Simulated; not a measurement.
Cell and atoms:

```xyz
7
Lattice="5.1149 0.0000 0.0000 -2.5574 4.4296 0.0000 0.0000 0.0000 4.7492" Properties=species:S:1:pos:R:3 pbc="T T T"
Ti    4.2680    1.4668    3.5132
Ti    1.6937    0.0000    3.5132
Ti    1.7106    2.9628    3.5132
Ti    3.4211    0.0000    1.2361
Ti   -1.7106    2.9628    1.2361
Ti    0.8469    1.4668    1.2361
O     0.0000    0.0000    0.0000
```

> Before looking at a picture, describe the arrangement of atoms.

The formula is Ti6O. It takes space group P-31m (No. 162) on a primitive hexagonal lattice. Content of the cell: 6 Ti, 1 O (Z = 1). Taking every contact within bonding distance, one finds Ti 13 and O 6.

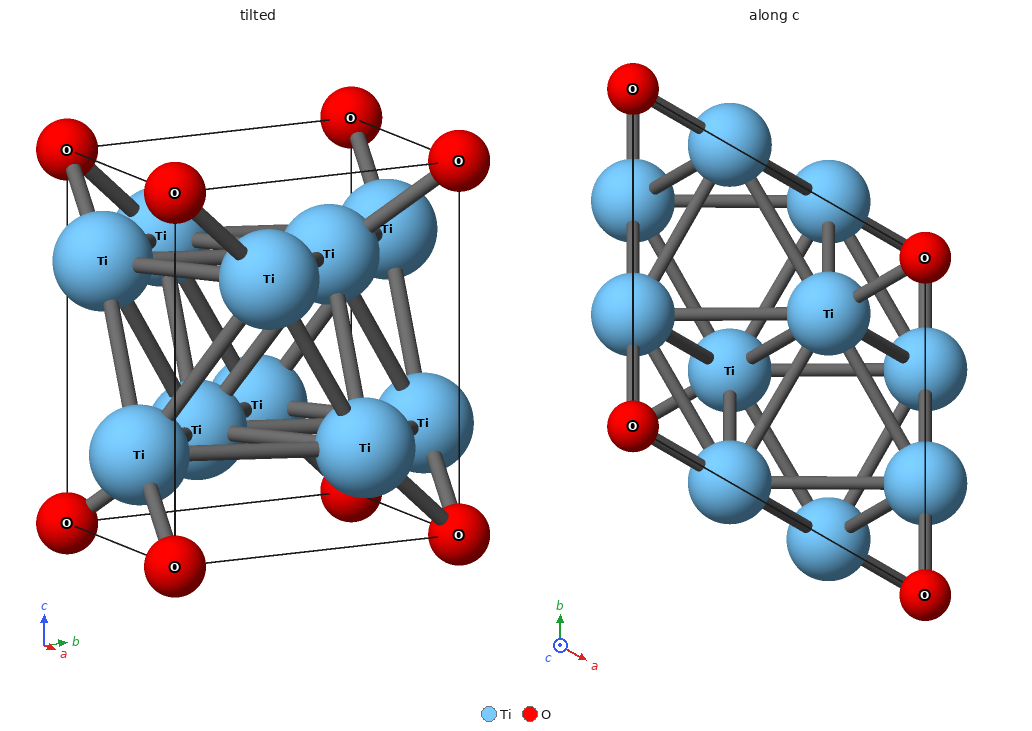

Structure drawing (ball-and-stick), viewed slightly off an axis and along the c axis. Atoms at the boundary of the conventional unit cell (the box) are drawn once for each face, edge or corner they touch.

The initial geometry was a structure based on an entry of the Crystallography Open Database. Earlier steps of the study, as a rule a relaxation of our own, may have changed the cell and positions, so they can lie some per cent off the listed ones. A calculation with the program used it as input.

A run of the PBE single point behind this (7 atoms in its input) took 31 s (wall time) on 2 threads of Intel Xeon Platinum 8488C (Sapphire Rapids), with a peak memory of 0.94 GiB. Command: `dft run input.yaml --threads 2 --pin off --max-ram 5120MiB --backend cpu --events-out ev --progress --plain --runs-dir out`. The host was shared with other jobs. The program was a development build.
